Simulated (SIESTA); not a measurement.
**MgS: 7 runs along one coordinate**

System: MgS (Fm-3m, 2 atoms in the cell).
Method: Kohn-Sham DFT of a periodic cell, PBEsol, PseudoDojo 0.4 standard, converted to PSML, no spin polarisation (SIESTA 5.4.2).

The 7 runs differ only in the geometry, by an even scaling of the cell at fixed fractional positions. The structure derives from an entry of the Crystallography Open Database.

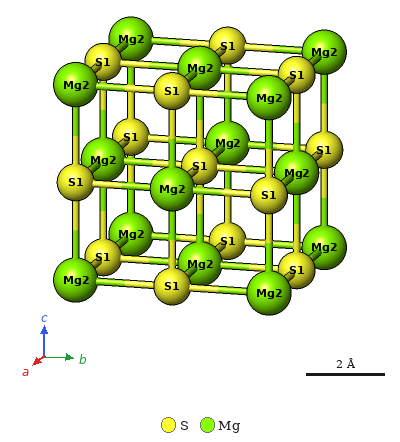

Figure 1. The structure of run 4 (ball-and-stick view of the cell 4 times as large as that of the calculation, set on its symmetry axes, seen slightly off an axis; atoms are numbered from 1 in the order of the input). An atom can appear more than once, as a periodic image.

### Input of run 4
```
SystemName                      Niningerite
SystemLabel                     MgS
NumberOfSpecies                 2
NumberOfAtoms                   2
%block ChemicalSpeciesLabel
  1  16 S
  2  12 Mg
%endblock ChemicalSpeciesLabel

LatticeConstant                 1.0 Ang
%block LatticeVectors
     0.0000000000     2.6016500000     2.6016500000
     2.6016500000     0.0000000000     2.6016500000
     2.6016500000     2.6016500000     0.0000000000
%endblock LatticeVectors
AtomicCoordinatesFormat         Fractional
%block AtomicCoordinatesAndAtomicSpecies
     0.5000000000     0.5000000000     0.5000000000  1  S
     0.0000000000     0.0000000000     0.0000000000  2  Mg
%endblock AtomicCoordinatesAndAtomicSpecies

%block kgrid.MonkhorstPack
    9   0   0  0.0
    0   9   0  0.0
    0   0   9  0.0
%endblock kgrid.MonkhorstPack
XC.Functional                   GGA
XC.Authors                      PBEsol
PAO.BasisSize                   DZP
PAO.EnergyShift                 0.003 Ry
Mesh.Cutoff                     800 Ry
OccupationFunction              FD
ElectronicTemperature           0.05 eV
MaxSCFIterations                120
SCF.MustConverge                false
SCF.Mixer.Method                Pulay
SCF.Mixer.Weight                0.25
SCF.Mixer.History               8
SCF.DM.Tolerance                5.0e-05
SCF.H.Tolerance                 1.0e-03 eV
WriteForces                     true
Charge.Mulliken                 end
%block PAO.Basis
  Mg 4
  n=2 0 2
    2.604 0.000
  n=3 0 2
    8.229 0.000
  n=2 1 2
    2.943 0.000
  n=3 1 1
    8.229
%endblock PAO.Basis
```

Command:
```bash
siesta MgS.fdf > MgS.out 2>&1
```

Lattice vectors (Å) and fractional positions of run 4:
```
   0.000000    2.601650    2.601650
   2.601650    0.000000    2.601650
   2.601650    2.601650    0.000000
S   0.500000  0.500000  0.500000
Mg  0.000000  0.000000  0.000000
```

Run 5 differs from it as follows:
```diff
-     0.0000000000     2.6016500000     2.6016500000
-     2.6016500000     0.0000000000     2.6016500000
-     2.6016500000     2.6016500000     0.0000000000
+     0.0000000000     2.6188799723     2.6188799723
+     2.6188799723     0.0000000000     2.6188799723
+     2.6188799723     2.6188799723     0.0000000000
```

### Results, with one run withheld

| run | volume per atom (Å³) | free energy per atom, from the lowest run given (meV) | pressure (GPa) | gap on the mesh (eV) |
| --- | --- | --- | --- | --- |
| 1 | 16.553 | 25.90 | 6.94 | 2.88 |
| 2 | 16.905 | 12.98 | 4.83 | 2.85 |
| 3 | 17.257 | 4.49 | 2.92 | 2.81 |
| 4 | 17.609 | 0.00 | 1.22 | 2.78 |
| 5 | 17.962 | ? | ? | ? |
| 6 | 18.314 | 1.30 | −1.71 | 2.70 |
| 7 | 18.666 | 6.53 | −2.99 | 2.66 |

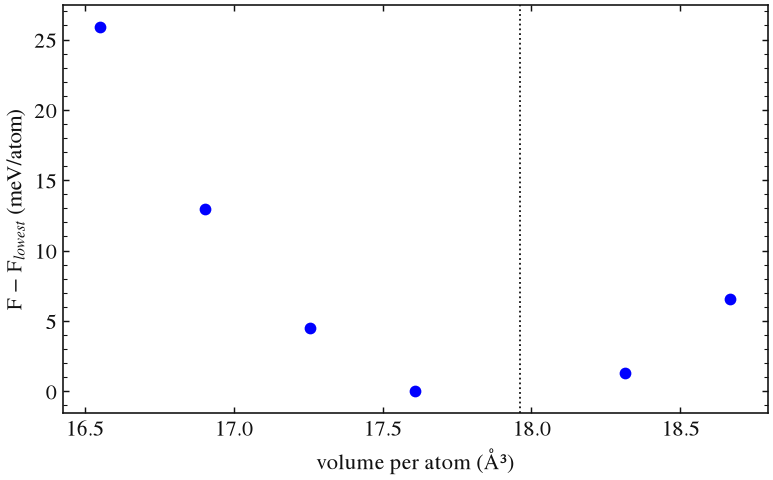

Figure 2. Free energy per atom of the runs given; the dotted line marks run 5.

Estimate the energy of run 5 from the others.

A cubic polynomial in V^(−2/3) (the Birch–Murnaghan form), fitted to the 6 runs given, misses them by at most 0.03 meV per atom. With x = V^(−2/3) − 0.14822 Å⁻², it reads F = 0.72242 + 1785.4 x + 4.5014e+05 x² + 3.8963e+05 x³ (meV per atom). At run 5 it gives −0.97 meV per atom, and the run itself gives −0.95. The slope of the fit gives a pressure −dF/dV of −0.33 GPa there, and the run prints −0.33 GPa. The fit has its minimum at 17.883 Å³ per atom, where V d²F/dV² gives 76.3 GPa: the bulk modulus at this level, since symmetry fixes the shape and the positions. The gap on the mesh goes, without turning, from 2.88 eV in run 1 to 2.66 eV in run 7; run 5 has 2.74 eV. These are gaps of this functional on this mesh, which can miss the band edges; they aren't the measured gap.

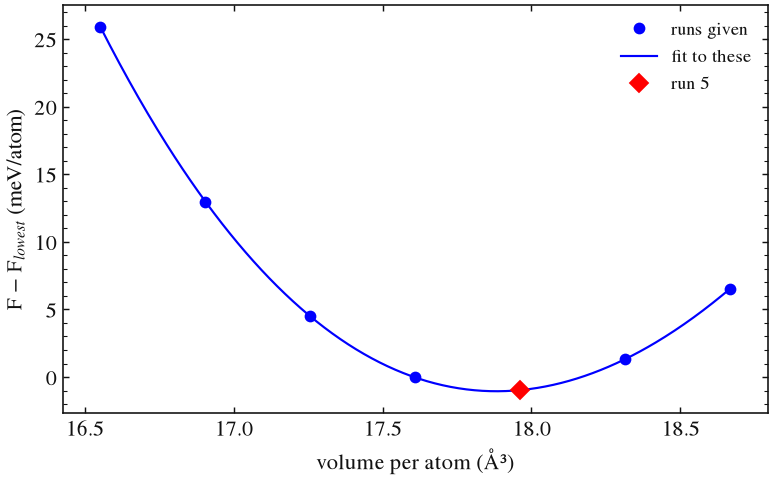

Figure 3. The fit and the withheld run.

### Some lines of the output (run 5)
```
[...]
outcell: Cell volume (Ang**3)        :     35.9233
stepf: Fermi-Dirac step function
siesta: Etot    =     -1915.558062
siesta: FreeEng =     -1915.558062
        iscf     Eharris(eV)        E_KS(eV)     FreeEng(eV)     dDmax    Ef(eV) dHmax(eV)
siesta: E_KS(eV) =            -1915.9511
siesta: E_KS - E_eggbox =     -1915.9511
siesta: Etot    =     -1915.951093
siesta: FreeEng =     -1915.951093
siesta:         Fermi =      -4.605230
siesta: Cell volume =         35.923346 Ang**3
    Orbital volume contribution        =           1.619213 eV
```

Notes: Points of doubt noted for this run: mulliken charges of long orbitals. With a small basis of atomic orbitals these values can differ much from converged plane-wave results.

Time and hardware: 7 timed runs behind this (PBEsol single point; inputs of 2 atoms) needed 19 to 22 s of wall time each (median 21 s), on one thread of Intel Xeon 6975P-C (Granite Rapids). Launch command of the longest: `siesta < MgS.fdf > MgS.out 2>&1`. The hosts were shared with other jobs.
